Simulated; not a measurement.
System: wurtzite CdS, space group P6_3mc, 4 atoms in the cell. The cell is scaled at fixed shape and fractional positions. At 24.98 Å³/atom, a = 4.135 Å, c = 6.749 Å (hexagonal axes). LDA, built-in PAW set, no spin polarisation, no spin-orbit coupling, 8×8×4 k mesh, 420 eV cutoff, Fermi-Dirac smearing of 0.02 eV.

At −2.7 GPa the lowest conduction level lies 0.94 eV (Γ) above the valence top at Γ.

### How does this level move from −5.5 GPa to 1.2 GPa?

Γ rises by 0.27 eV. A straight line through the points has a slope of +39 at Γ (meV per GPa).

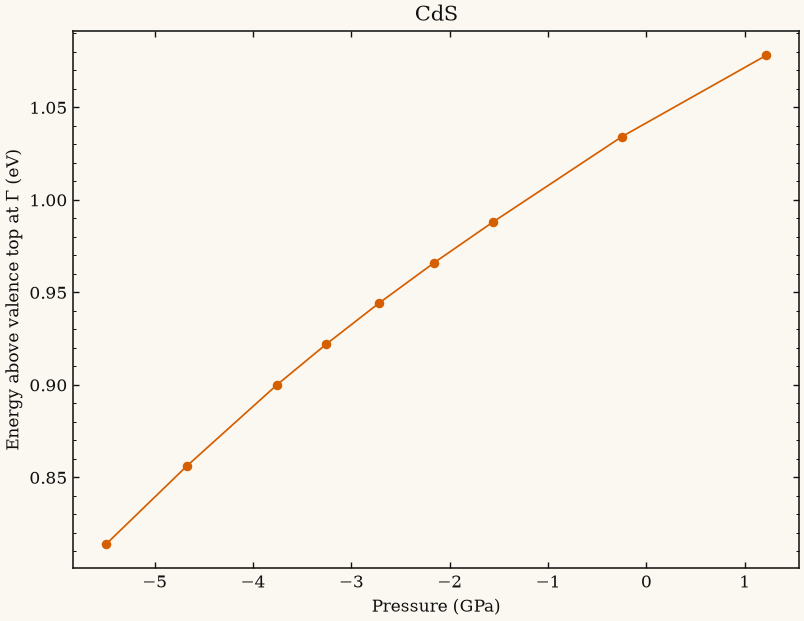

Lowest conduction level at Γ, counted from the valence-band top at Γ.

```
pressure  Γ (eV)  volume (Å³/atom)
−5.5 GPa    0.81             26.48
−4.7 GPa    0.86             25.98
−3.8 GPa    0.90             25.48
−3.3 GPa    0.92             25.23
−2.7 GPa    0.94             24.98
−2.2 GPa    0.97             24.73
−1.6 GPa    0.99             24.48
−0.3 GPa    1.03             23.98
 1.2 GPa    1.08             23.48
```

The PAW data sets were made with another functional. LDA, GGA and most meta-GGA functionals understate gaps.

Cost: 9 timed runs behind this (inputs of 4 atoms) took 9.7 to 60 s of wall time each (median 12 s), on one thread of Arm Neoverse V1. Launch command: `dft run input.yaml --threads 1 --pin off --max-ram 4096MiB --backend cpu --events-out ev --progress --plain --runs-dir out`. The hosts were shared, so the times are rough. The program was a development build.
